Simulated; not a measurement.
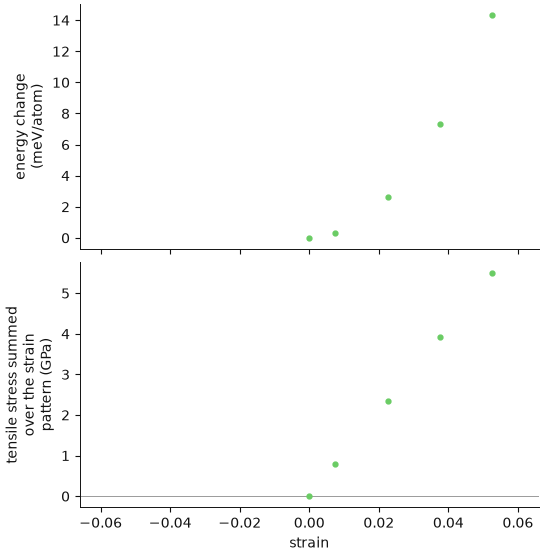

The picture above shows the energy change and tensile stress summed over the strain pattern against strain for W, space group Pm-3n (No. 223).

The given structure:
```
CELL_PARAMETERS angstrom
5.03204 0.00000 0.00000
0.00000 5.03204 0.00000
0.00000 0.00000 5.03204
ATOMIC_POSITIONS crystal
W 0.00000 0.00000 0.00000
W 0.50000 0.50000 0.50000
W 0.00000 0.50000 0.25000
W 0.00000 0.50000 0.75000
W 0.25000 0.00000 0.50000
W 0.75000 0.00000 0.50000
W 0.50000 0.75000 0.00000
W 0.50000 0.25000 0.00000
```

Computed with an electronic-structure code: homogeneous strain of a crystal along one Voigt pattern with engineering shear, fractional coordinates fixed, by plane-wave density functional theory with PAW datasets, free energies less that of the undisturbed cell; scalar-relativistic. Level: PBEsol, no spin polarisation.

| setting | value |
| --- | --- |
| wave cutoff | 420 eV |
| k mesh | 8×8×8 |
| occupations | Gaussian |
| smearing width | 0.15 eV |
| k shift | (0, 0, 0) (mesh steps) |
| start | relaxed |
| strain pattern | (0, 0, 0, 1, 0, 0) (xx yy zz yz xz xy with engineering shear) |

The points at strain −0.045, −0.015, 0.03 and 0.06 follow from computed ones by symmetry.

The points at strain −0.0600, −0.0450, −0.0300, −0.0150, 0.0150, 0.0300, 0.0450 and 0.0600 are left out of the plot. What values does the calculation give there?

```tsv
strain	energy change (meV/atom)	tensile stress summed over the strain pattern (GPa)
-0.0600	18.73	-6.3
-0.0450	10.52	-4.7
-0.0300	4.68	-3.1
-0.0150	1.17	-1.6
0.0150	1.17	1.6
0.0300	4.68	3.1
0.0450	10.52	4.7
0.0600	18.73	6.3
```

Run times: 9 of the runs behind this (PBEsol single point; inputs of 8 atoms) took 14 to 46 s of wall time each (median 43 s), on 2 threads of Intel Xeon at 2.5 GHz (Skylake/Cascade Lake). Launch command: `dft run input.yaml --threads 2 --pin off --max-ram 5120MiB --backend cpu --events-out ev --progress --plain --runs-dir out`. The hosts were shared, and the program was a development build.
